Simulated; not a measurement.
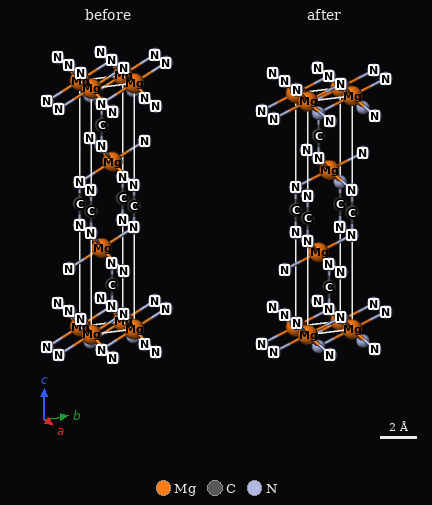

Left: a symmetric starting cell of MgCN$_{2}$. Right: the same structure after one change, at the same scale. The picture is a ball-and-stick view of the conventional cell (3 times the calculation's cell), seen slightly off an axis. Lengths and directions refer to the drawn axes.

Computed with an electronic-structure code, DFT PBE, scalar-relativistic, plane waves, PAW. (plane-wave cutoff 420 eV; k-point mesh 9 × 9 × 9; occupations gaussian; smearing width 0.02 eV; no spin polarisation)

What distinguishes the right structure from the left one?

Answer. The cell is strained by −5.1 % along c and +3.9 % across it (volume +2.4 %) and the N atoms are displaced by 0.13 Å relative to the cell. No relaxation follows. The starting cell wasn't computed here and needn't be at equilibrium, so pressure and forces aren't due to the change alone.

What does the change do?

Answer. The pressure is −6.1 GPa (not all of it need come from the change, since the unchanged cell can be under pressure at this level too). The principal stresses (compression positive) are −25.3 GPa along c and 3.5 GPa across it. The largest forces, 5.3 eV/Å, act on 2 N atoms of the calculation's cell. The forces point straight back along the displacements (cosine −1.00). Among the bonded contacts that change: C–N 1.225 → 1.296 Å, Mg–N 2.197 → 2.170 Å. The space group stays R-3m (No. 166).

Timing: the PBE single point behind this (4 atoms in its input) took 4.8 s of wall time on one thread (processor not recorded). The program was a development build.
